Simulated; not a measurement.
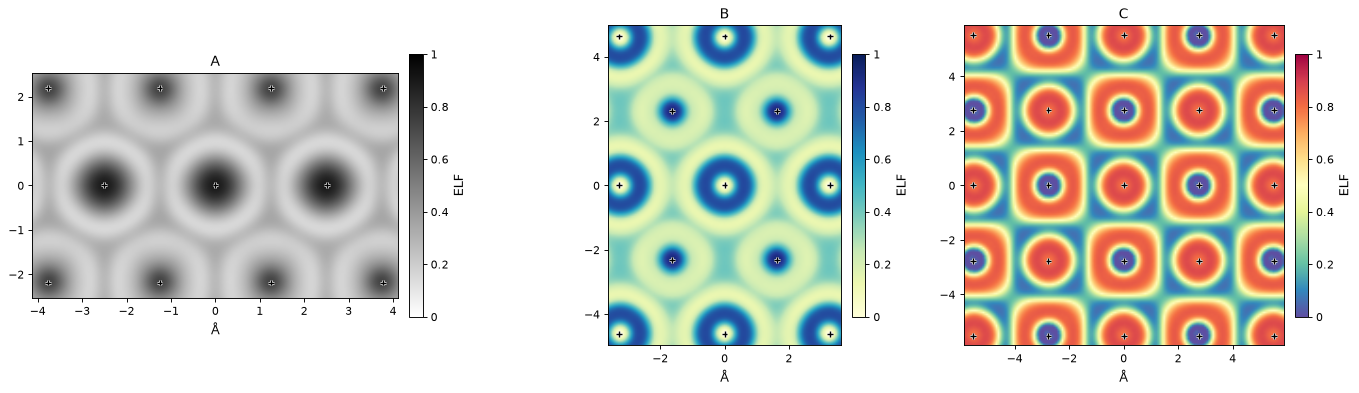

The ELF of 3 systems, each on a plane through atoms (crosses mark nuclei in the plane).

Computed with DFT PBE, scalar-relativistic, plane waves, PAW.

System 1: LuP, the (100) plane of the conventional cell. Space group Fm-3m; a cell that goes back to a database of computed crystals (as listed there, or changed since), not necessarily the ambient phase.

System 2: FeNi, the (011̄) plane of the conventional cell. Space group P4/mmm; spin-polarised.

```
Fe Ni
1.0
     2.51419    0.00000    0.00000
     0.00000    2.51419    0.00000
     0.00000    0.00000    3.58043
Fe Ni
1 1
Direct
  0.00000 0.00000 0.00000
  0.50000 0.50000 0.50000
```

System 3: ZrCu, the (110) plane of the conventional cell. Space group Pm-3m; a cell that goes back to a database of computed crystals (as listed there, or changed since), not necessarily the ambient phase; computed without spin polarisation.

Match each panel to its system.

Answer. Panel A is system 2, FeNi: the plane holds Fe and Ni. Ni–Ni (2.51 Å): the ELF is about 0.25 at the midpoint: no localised pair shows between them. Panel B is system 3, ZrCu: the plane holds Zr and Cu. Zr–Cu (2.83 Å): the ELF is about 0.20 at the midpoint (no localised pair shows between them). Panel C is system 1, LuP: the plane holds Lu and P. Lu–P (2.76 Å): the ELF peaks at about 0.85 in the valence shell of P, 0.9 Å from its nucleus, and is about 0.35 at the midpoint.

Wall times with 2 atoms in the input: PBE single point, 46 s; PBE cell relaxation (2 runs), 22 s to 4.1 min each. They ran on one thread of Arm Neoverse V2 or Intel Xeon at 2.5 GHz (Skylake/Cascade Lake). Launch command: `dft run input.yaml --threads 1 --pin off --max-ram 2560MiB --backend cpu --events-out ev --progress --plain --runs-dir out`. The times give a sense of scale, and aren't a controlled comparison. The hosts were shared, so the times are rough. The program was a development build.
